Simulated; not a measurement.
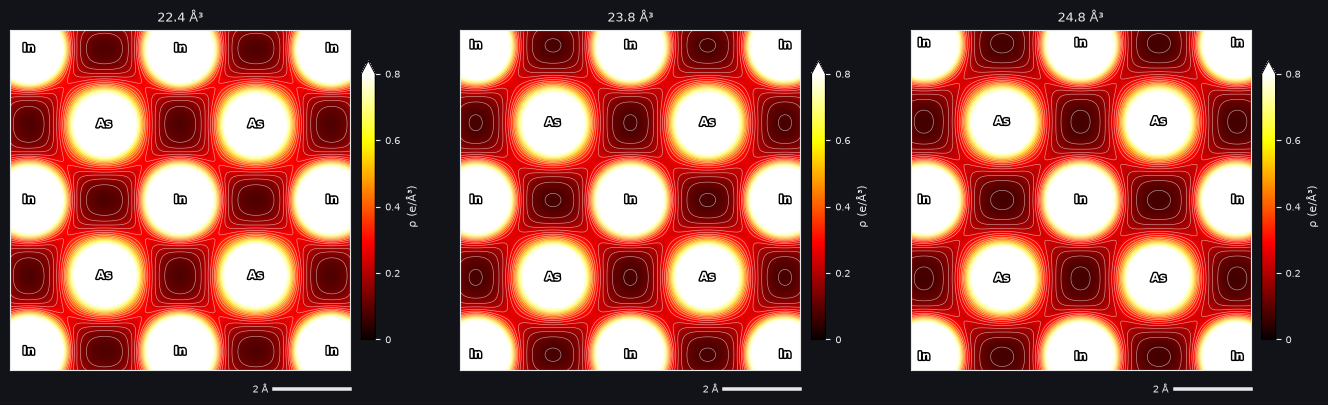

InAs. The valence electron density of cells scaled evenly to different volumes (given per atom above each panel), on the (101) plane of each (indices in the axes of the cell below), at one length scale and on one colour scale.

A structure from a database of computed crystals, not necessarily the ambient phase.

Theory: Kohn-Sham DFT of a periodic cell, LDA, built-in PAW.

Core electrons are frozen (PAW), and the valence fields are smoothed inside the atomic spheres.

The largest cell:

```xyz
2
Lattice="0.0000 2.9152 2.9152 2.9152 0.0000 2.9152 2.9152 2.9152 0.0000" Properties=species:S:1:pos:R:3 pbc="T T T"
In    2.9152    2.9152    2.9152
As    0.0000    0.0000    0.0000
```

| volume (Å³/atom) | In–As contact in the plane (Å) | ρ at its midpoint (e/Å³) | pressure (GPa) | 
| --- | --- | --- | --- |
| 22.39 | 2.819 | 0.284 | −1.3 | 
| 22.87 | 2.838 | ? | ? | 
| 23.82 | 2.877 | 0.259 | −5.1 | 
| 24.77 | 2.915 | 0.244 | −6.8 | 

> What values belong in the row with question marks?

Over the known rows ln ρ falls by 1.58 per Å of In–As distance (a least-squares line), which gives 0.276 e/Å³ at 2.838 Å; the calculation gives 0.275 e/Å³. For the pressure, a straight line in volume between the neighbouring rows gives −2.6 GPa; the calculation gives −2.7.

Time and hardware: 4 timed runs behind this (LDA single point; inputs of 2 atoms) needed 1.1 to 1.2 s of wall time each, on 2 threads of Arm Neoverse V1. Launch command: `dft run input.yaml --threads 2 --pin off --max-ram 5632MiB --backend cpu --events-out ev --progress --plain --runs-dir out`. The hosts were shared with other jobs. The program was a development build.
